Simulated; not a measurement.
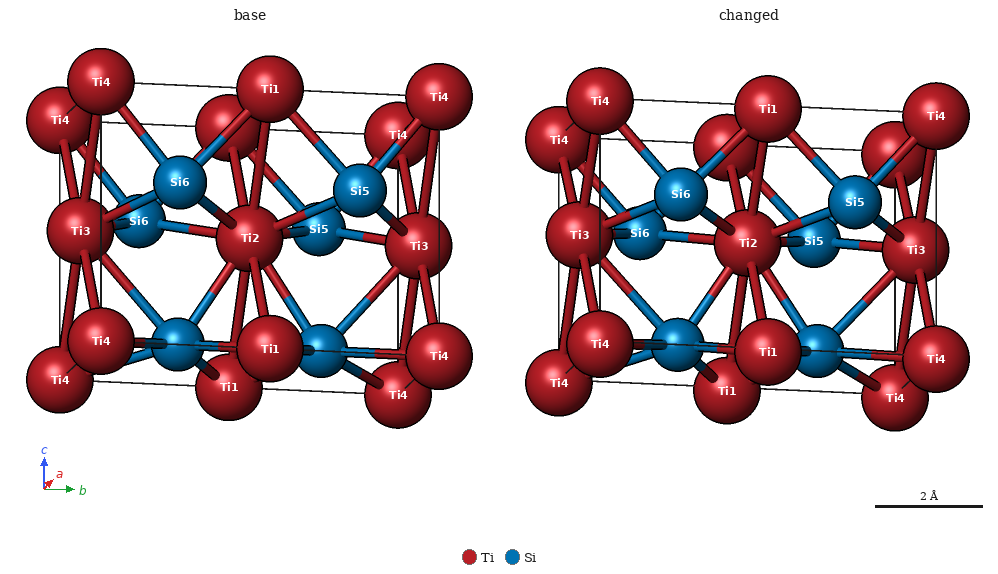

Left: crystalline TiSi (set up in Pmm2) in its unrelaxed database cell. Right: the same structure after one change, at the same scale. Style: ball-and-stick. Shown: the cell of the calculation, from a free direction.

Method: DFT PBE, scalar-relativistic, plane waves, PAW. Set-up: plane-wave cutoff 420 eV; k-point mesh 10 × 6 × 8; occupations gaussian; smearing width 0.1 eV; no spin polarisation.

### What distinguishes the right structure from the left one?

The cell is strained by −0.1 % along a, −0.6 % along b, −6.3 % along c (volume −7.0 %) and atoms are displaced by up to 0.08 Å (root mean square over those that move 0.06 Å) relative to the cell. No relaxation follows.

### And its effect?

Some distances before and after: Ti–Ti 3.075 → 2.845 to 3.054 Å, Si–Ti 3.187 → 2.966 Å, Si–Ti 2.542 → 2.394 Å, Si–Ti 2.510 → 2.419 Å. The space group stays Pmm2 (No. 25). It costs 102 meV per atom. Pressure: 17.6 GPa before, 29.9 GPa after. The principal stresses (compression positive) are 44.3 GPa along b, 26.6 GPa along a, 18.8 GPa along c. The largest forces, 4.1 eV/Å, act on 2 Si atoms of the calculation's cell. The forces have little in common with the displacements (cosine −0.19).

Time and hardware: of two timed runs behind this (PBE single point; inputs of 8 atoms), the shorter needed 9.7 s of wall time and the longer 41 s, on 1 to 2 threads of AMD EPYC 9R45 (Zen 5), where recorded. Some hosts were shared, so the times are rough. The program was a development build.
